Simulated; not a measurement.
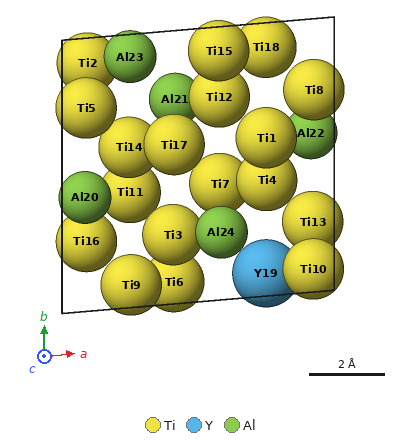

The input geometry (spheres-only view of the cell of the calculation, along the c axis; atoms are numbered from 1 in the order of the input). An atom can appear more than once, as a periodic image.

Single-point calculation of YTi$_{18}$Al$_{5}$ (part 1 of 2)

YTi$_{18}$Al$_{5}$ (defect cell, 24 atoms in the cell), computed with DFT, PBE, plane waves, PAW, no spin polarisation.

The structure derives from an entry of the Crystallography Open Database. Figures and captions count atoms from 1; the log counts them from 0 in places.

## Log
```
Engine: dft, aarch64-unknown-linux-gnu
Pseudopotentials: kind: paw
Pseudopotential: Ti, paw, valence charge 12, recommended cutoff 740 eV (normal), Ti.paw
Pseudopotential: Y, paw, valence charge 11, recommended cutoff 420 eV (normal), Y.paw
Pseudopotential: Al, paw, valence charge 11, recommended cutoff 900 eV (normal), Al.paw
Functional definition: PBE
  parameter kappa = 0.804
  parameter beta = 0.06672455060314922
  exchange = pbe_x(kappa = kappa, mu = beta*pi^2/3)
  correlation = pbe_c(beta = beta)
Crystal: 24 atoms, lattice volume = 400.528 Å³
Basis set: ecut = 900 eV, 24557 PW (Γ), exchange–correlation on 150×150×150 points (8 copies of the dense FFT grid, shifted against one another)
Bands: 170, of which v1, the nominal top of the filled ones, is band 141 counted from 1 (140 counted from 0)
Symmetry: 6 space group operations
Space group: R32 (ITA 155), of the structure as read, at distance tolerance 7.4e-5 Å
k-points: 10 of 64 (time reversal used)
Non-local potential: Ti, projectors of the file, l = 0: 2, l = 1: 2, l = 2: 2, l = 3: 1
Non-local potential: Y, projectors of the file, l = 0: 2, l = 1: 2, l = 2: 2, l = 3: 1
Non-local potential: Al, projectors of the file, l = 0: 2, l = 1: 2, l = 2: 1
PAW form: soft (Blöchl's): semilocal exchange-correlation on the pseudo side does not see the compensation charge
PAW one-centre angular grid: Ti, 590 points (default); XC on 64 Gauss nodes
PAW one-centre angular grid: Y, 590 points (default); XC on 64 Gauss nodes
PAW one-centre angular grid: Al, 110 points (default); XC on 64 Gauss nodes
Initial density: superposition of atomic densities (chi_scale 0, normalization cell)
Initial wavefunctions: pseudopotential atomic-orbital guess
Functional: x = pbe(κ = 0.804, μ = 0.2195149727645171), c = pbe(β = 0.06672455060314922)
SCF iter   1: F=—  HF=-61029.639891 eV  |F-HF|=—  |Δ(HF+E_count)|=         —  Δρ=1.34e-1  dr2=1.07e2  ethr=3.10e-3  ⟨swp⟩=7.1  Hψ=6917  notcnv=0
preconditioner: auto → Kerker (q_TF=auto, 2.573 Å⁻¹)  [metal: Δε(μ)=0.064 eV  Ē_g=3.861 eV  σ=0.100 eV  W_gap=0.35  n_scr=110 (ndim 8)  ℏωp=17.6 eV  f_vac=0.000  D(μ)=19.60/eV (n_scr^D=184)]
SCF iter   2: F=—  HF=-61005.699534 eV  |F-HF|=—  |Δ(HF+E_count)|=    2.39e1  Δρ=4.49e-2  dr2=8.68e0  ethr=3.10e-3  ⟨swp⟩=4.3  Hψ=3816  notcnv=0  defer=158
SCF iter   3: F=—  HF=-61003.981421 eV  |F-HF|=—  |Δ(HF+E_count)|=    1.72e0  Δρ=2.09e-2  dr2=1.14e0  ethr=3.08e-3  ⟨swp⟩=2.4  Hψ=2513  notcnv=0  defer=155
SCF iter   4: F=—  HF=-61003.871061 eV  |F-HF|=—  |Δ(HF+E_count)|=   1.10e-1  Δρ=4.53e-3  dr2=9.66e-2  ethr=4.05e-4  ⟨swp⟩=2.7  Hψ=2059  notcnv=0  defer=155
SCF iter   5: F=—  HF=-61003.856659 eV  |F-HF|=—  |Δ(HF+E_count)|=   1.44e-2  Δρ=1.23e-3  dr2=7.86e-3  ethr=3.43e-5  ⟨swp⟩=2.0  Hψ=2033  notcnv=0  defer=155
SCF iter   6: F=—  HF=-61003.855792 eV  |F-HF|=—  |Δ(HF+E_count)|=   8.67e-4  Δρ=5.76e-4  dr2=2.65e-3  ethr=2.79e-6  ⟨swp⟩=2.0  Hψ=2012  notcnv=0  defer=155
SCF iter   7: F=—  HF=-61003.855514 eV  |F-HF|=—  |Δ(HF+E_count)|=   2.79e-4  Δρ=1.15e-4  dr2=1.17e-4  ethr=9.40e-7  ⟨swp⟩=2.0  Hψ=1928  notcnv=0  defer=155
SCF iter   8: F=—  HF=-61003.855512 eV  |F-HF|=—  |Δ(HF+E_count)|=   1.17e-6  Δρ=5.36e-5  dr2=2.37e-5  ethr=4.16e-8  ⟨swp⟩=2.0  Hψ=2024  notcnv=0  defer=155
SCF iter   9: F=—  HF=-61003.856910 eV  |F-HF|=—  |Δ(HF+E_count)|=   1.40e-3  Δρ=1.53e-5  dr2=7.82e-7  ethr=8.40e-9  ⟨swp⟩=2.0  Hψ=1912  notcnv=0  defer=155
SCF iter  10: F=—  HF=-61003.856910 eV  |F-HF|=—  |Δ(HF+E_count)|=  4.29e-10  Δρ=6.07e-6  dr2=1.57e-7  ethr=3.55e-11  ⟨swp⟩=16.9  Hψ=10970  notcnv=0
SCF iter  11: F=-61003.856910 eV  HF=-61003.856910 eV  |F-HF|=4.55e-9  |Δ(HF+E_count)|=   2.65e-8  Δρ=1.28e-6  dr2=5.97e-9  ethr=3.55e-11  ⟨swp⟩=4.0  Hψ=4907  notcnv=0
SCF 1 converged in 11 iterations: F = -61003.856910 eV  dr2 = 5.97e-9
  greatest PAW one-centre occupation: 0.989 electrons in one spin orbital (limit 2), on the Al atom at site 20 (counted from 0), in its partial waves of l = 0
```

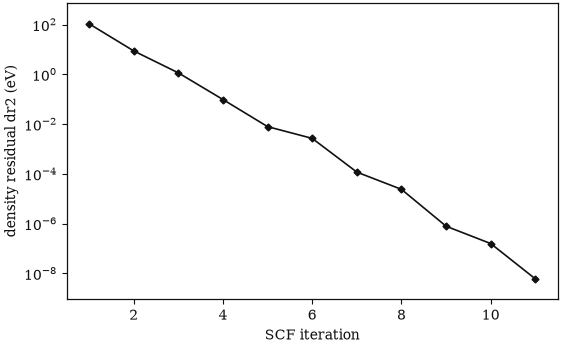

Convergence of the self-consistent field: density residual dr2 against the SCF iteration. The residual falls at every step.

```
SCF converged after 11 iterations
Free energy (F): -61003.856910 eV
Harris-Foulkes:  -61003.856910 eV  (|F-HF|=4.55e-9)
Internal energy: -61003.781160 eV  (E = F + TS)
E sigma→0 (E₀):  -61003.819035 eV
Entropy (-TS):   -0.075751 eV (-3.156 meV/atom)
Fermi energy:    13.068104 eV
--- Per-component energies (eV) ---
  E_band       = -5207.208969
  E_kinetic    = 10510.379985
  E_local      = -36059.684554  (includes V_loc(G=0)·N_el)
  E_nonlocal   = 7532.752515
  E_hartree    = 9755.300679
  E_xc         = -3759.752255
  E_vxc        = -4780.471336  (∫ρ·V_xc dr)
  E_paw        = -22051.293752  (= ΣΔE_a, less E_core_relax)
  E_vpaw       = -1920.794551  (= ΣTr[D̂ρ^β], less what the cores' own moments, if any, meet on the grid)
  E_core_relax = -0.000209  (the energy of the cores' relaxation)
  E_aug_tail   = 0.000271  (compensation charges beyond the density's cutoff)
  E_ewald      = -26931.483841
  E_smearing   = -0.075751  (= −TS)
  E_closure    = -0.000000  (closes the sum)
  Σ components = -61003.856910   (vs F -61003.856910, Δ=0.00e0)
--- Forces (eV/Å), atoms counted from 1 ---
  atom   1  Ti     0.00301146    -0.00173866    -0.00000000
  atom   2  Ti    -0.00620619     0.00604524     0.00002891
  atom   3  Ti    -0.00833842     0.00235209    -0.00002891
  atom   4  Ti     0.00096834     0.00008762    -0.00100873
  atom   5  Ti    -0.00146205    -0.00084412     0.00000000
  atom   6  Ti     0.00056005     0.00079480     0.00100873
  atom   7  Ti    -0.00213224    -0.00839733     0.00002891
  atom   8  Ti     0.00213224    -0.00839733    -0.00002891
  atom   9  Ti    -0.00000000     0.00347733     0.00000000
  atom  10  Ti    -0.00056005     0.00079480    -0.00100873
  atom  11  Ti     0.00146205    -0.00084412    -0.00000000
  atom  12  Ti    -0.00096834     0.00008762     0.00100873
  atom  13  Ti     0.00620619     0.00604524    -0.00002891
  atom  14  Ti    -0.00301146    -0.00173866    -0.00000000
  atom  15  Ti     0.00833842     0.00235209     0.00002891
  atom  16  Ti    -0.00040829    -0.00088241    -0.00100873
  atom  17  Ti    -0.00000000     0.00168823     0.00000000
  atom  18  Ti     0.00040829    -0.00088241     0.00100873
  atom  19  Y      0.00000000    -0.00000000    -0.00000000
  atom  20  Al    -0.00000000     0.00000000    -0.00375964
  atom  21  Al    -0.00000000     0.00000000     0.00375964
  atom  22  Al    -0.00000000     0.00153943    -0.00000000
  atom  23  Al     0.00133318    -0.00076971    -0.00000000
  atom  24  Al    -0.00133318    -0.00076971    -0.00000000
  max |Σ_I F_I| component: 7.74e-17 eV/Å
--- Band table (eV; the first three rows and the last of 10) ---
  k-point 0: bands = ["-89.0419", "-89.0419", "-89.0419", "-88.9766", "-88.9766", "-50.5059", "-50.5058", "-50.5058", "-50.4974", "-50.4974", "-50.4974", "-50.4911", "-50.4911", "-50.4911", "-50.4335", "-50.4335", "-50.4308", "-50.4308", "-50.4308", "-50.4308", "-43.5022", "-43.4610", "-43.4447", "-43.4430", "-43.4276", "-43.4217", "-43.4207", "-43.4144", "-43.4070", "-43.4022", "-43.3971", "-43.3822", "-43.3762", "-43.3759", "-43.3688", "-43.3445", "-43.3440", "-43.3405", "-28.3179", "-20.0284",
      "-20.0199", "-19.9614", "-19.9460", "-19.9340", "-19.9243", "-19.9234", "-19.9108", "-19.9062", "-19.8962", "-19.8842", "-19.8726", "-19.8669", "-19.8592", "-19.8438", "-19.8353", "-19.8304", "-19.8184", "-19.8004", "-19.7757", "-19.7738", "-19.7273", "-19.7227", "-19.7226", "-19.7134", "-19.7076", "-19.7010", "-19.6918", "-19.6784", "-19.6766", "-19.6596", "-19.6593", "-19.6246", "-19.6038", "-19.5974", "-19.5717", "-19.5651", "-19.5616", "-19.5471", "-19.5411", "-19.5367",
      "-19.5255", "-19.5238", "-19.5108", "-19.5106", "-19.5057", "-19.5049", "-19.4905", "-19.4817", "-19.4337", "-19.4327", "-19.4042", "-19.4041", "-19.4021", "-8.5516", "-8.5239", "-8.5236", "5.6508", "7.2974", "7.3803", "7.7977", "7.9248", "8.9098", "9.4140", "9.4992", "9.8547", "9.9111", "10.2131", "10.4980", "10.5103", "10.7488", "10.7908", "10.7976", "10.9697", "11.0600", "11.1158", "11.3032", "11.4036", "11.4245", "11.5180", "11.5452",
      "11.6606", "11.6739", "11.7469", "11.8333", "11.8489", "11.9085", "12.1096", "12.2409", "12.3742", "12.4133", "12.5125", "12.5421", "12.5519", "12.5929", "12.6264", "12.7130", "12.7713", "12.7869", "12.8793", "12.9214", "12.9294", "13.0582", "13.2081", "13.2549", "13.4201", "13.4396", "13.5147", "13.6573", "13.6968", "13.7143", "13.7646", "13.7764", "13.8320", "13.8573", "13.8695", "13.9340", "13.9872", "14.0927", "14.1283", "14.1793",
      "14.1805", "14.3352", "14.4711", "14.5170", "14.6358", "14.6581", "14.7038", "14.8730", "15.0054", "15.0165"]
```

The run behind this (24 atoms in its input) took 1.7 min (wall time) on 4 threads of Arm Neoverse V1, with a peak memory of 4.5 GiB. Command: `dft run input.yaml --threads 4 --pin off --max-ram 10240MiB --backend cpu --events-out ev --progress --plain --runs-dir out`. The host was shared with other jobs. The program was a development build.
